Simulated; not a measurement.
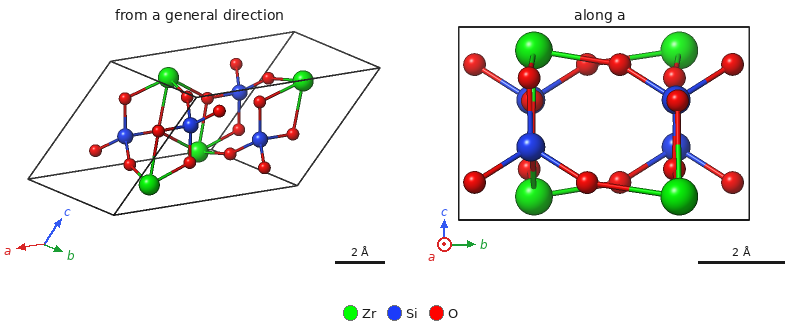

The crystal in a ball-and-stick representation, seen from a general direction and along the a axis. The edges of the conventional unit cell are marked.

Unit-cell dimensions: a = 8.98 Å, b = 6.78 Å, c = 6.05 Å, α = 90.00°, β = 131.92°, γ = 90.00°.

The composition is ZrSiO4.

Question: State the lattice type.

Answer: Base-centred monoclinic.

Question: What is the coordination of Si?

Answer: Four O in a distorted tetrahedral arrangement at about 1.6 to 1.7 Å.

Question: How far does the bonding extend?

Answer: The bonds build a three-dimensional framework.

It goes back to a structure as deposited in the Crystallography Open Database. The cell was then strained or its atoms displaced on purpose. An electronic-structure calculation with the program was run on it.

At this level of theory the cell isn't at rest (force components up to 3.6 eV/Å), so its distances can differ from those at equilibrium, the more so the softer the solid.

Timing: the PBE single point behind this (12 atoms in its input) took 32 s on 2 threads of Arm Neoverse V1, with a peak memory of 0.61 GiB. The host was shared with other jobs. The program was a development build.
